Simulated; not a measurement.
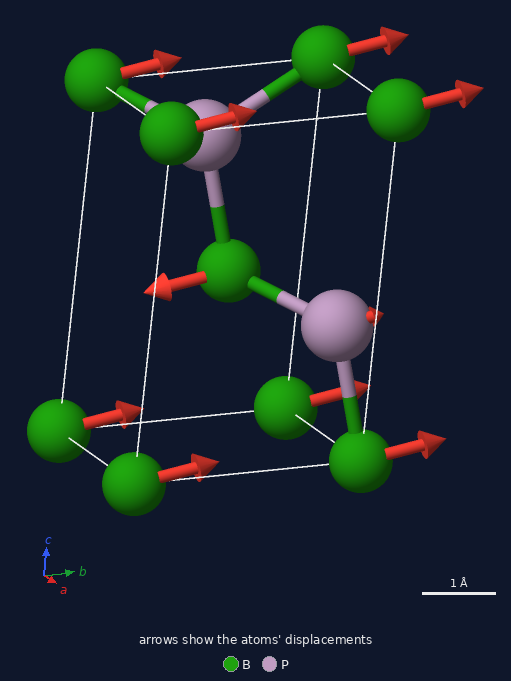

Normal modes of a crystal of BP, space group F-43m (No. 216), at the zone centre of a doubled cell. The levels lie at 224 (×2), 506, 751, 757 (×2), 799 (×3) cm⁻¹. One mode is drawn. Displacements are drawn as red arrows; their common scale and sign are arbitrary. A ball-and-stick model of the cell of the calculation, seen slightly off an axis.

These are results of an electronic-structure code, DFT PBE, scalar-relativistic, plane waves, PAW, not measurements. Set-up: plane-wave cutoff 420 eV; k-point mesh 12 × 12 × 10; occupations gaussian; smearing width 0.05 eV; no spin polarisation.

Frequencies are those without the non-analytic (LO–TO) term.

**To which level does it belong?**

The level at 757 cm⁻¹. This is a doubly degenerate mode (one member of the set is drawn), level 4 of 5, counted from below (the three translations aside). All motion is along [1 −2 0] of the drawn cell; atoms of one kind move against one another, with no net shift of any sublattice; it stretches the shortest B–P bonds (1.97 Å); the kinetic energy is shared as B 77 %, P 23 %. It changes sign from one half of the doubled cell to the other: it belongs to the zone boundary, q = (0, 0, 1/2) in the reciprocal vectors of the undoubled cell.

Run time: the PBE phonon run behind this took 65 s on 2 threads of Intel Xeon Platinum 8559C (Emerald Rapids), with a peak memory of 0.9 GiB. Launch command: `dft run input.yaml --threads 2 --pin off --max-ram 5120MiB --backend cpu --events-out ev --progress --plain --runs-dir out`. The host was shared with other jobs. The program was a development build.
